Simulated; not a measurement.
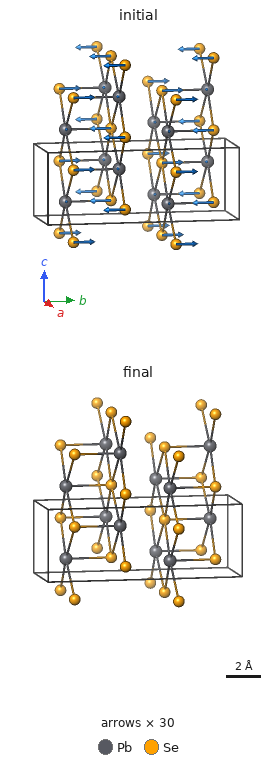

The structure of crystalline PbSe (built on the database structure type) before (top) and after (bottom) a relaxation, at one scale. The blue arrows give the displacements (the part carried along by the change of the cell is left out), magnified 30 times.

The picture is a ball-and-stick view of the conventional cell (2 times the calculation's cell), repeated 1 × 1 × 2 with one cell outlined, seen slightly off an axis. Lengths and directions refer to the drawn axes.

All numbers below come from DFT, r2SCAN+rVV10, plane waves, PAW.

The input:
```yaml
crystal:
  lattice:
    - [2.1171700305, -5.9125067532, 0.0]
    - [2.1171700305, 5.9125067532, 0.0]
    - [0.0, 0.0, 4.4167436367]
  atoms:
    - { symbol: Pb, position: [0.6279304323, 0.3720695677, 0.75] }
    - { symbol: Pb, position: [0.3720695677, 0.6279304323, 0.25] }
    - { symbol: Se, position: [0.8664590704, 0.1335409296, 0.75] }
    - { symbol: Se, position: [0.1335409296, 0.8664590704, 0.25] }
kpoints:
  mp_grid: { grid: [6, 6, 6] }
hamiltonian:
  xc: r2scan
  dispersion: rvv10
scf:
  occupations: { method: fermi_dirac, width: 0.03 }
relax:
  f_tol: 0.01
  cell: {}
  max_steps: 120
output:
  write_density: true
  write_potential: true
  elf: true
  volumetric_format: npy
```

Launched with:
```bash
dft run input.yaml --threads 2 --pin off --max-ram 2211MiB --backend cpu --events-out ev --progress --plain --runs-dir out
```

**Summarise the run.**

After 2 accepted moves (4 points after the start) the energy has fallen by 3.3 meV per atom. The largest force component goes from 0.1 to 0.0027 eV/Å. The pressure goes from 1.03 to −0.01 GPa. The line search rejected the trial step at point 1 of the run, counted from 0. The SCF was repeated once at an unchanged geometry on a basis and grid sized afresh for the cell, which shifted the energy by less than 0.05 meV per atom at most. The largest moves relative to the cell, 0.046 Å, are those of Se3 and Se4. Se4 goes along −b. Largest moves by element: Se 0.046 Å, Pb 0.006 Å. The volume changes by +2.8 %, with a 4.234 → 4.271 Å (+0.9 %), b 11.825 → 12.001 Å (+1.5 %), c 4.417 → 4.435 Å (+0.4 %). Among the contacts that change: Pb1–Se4 3.060 → 3.081 Å, Pb1–Se3 2.821 → 2.811 Å. The space group stays Cmcm (No. 63).

Timing: the r2SCAN+rVV10 relaxation behind this (4 atoms in its input) took 1.8 min of wall time on 2 threads of Arm Neoverse V1, with a peak memory of 1.1 GiB. The host was shared, and the program was a development build.
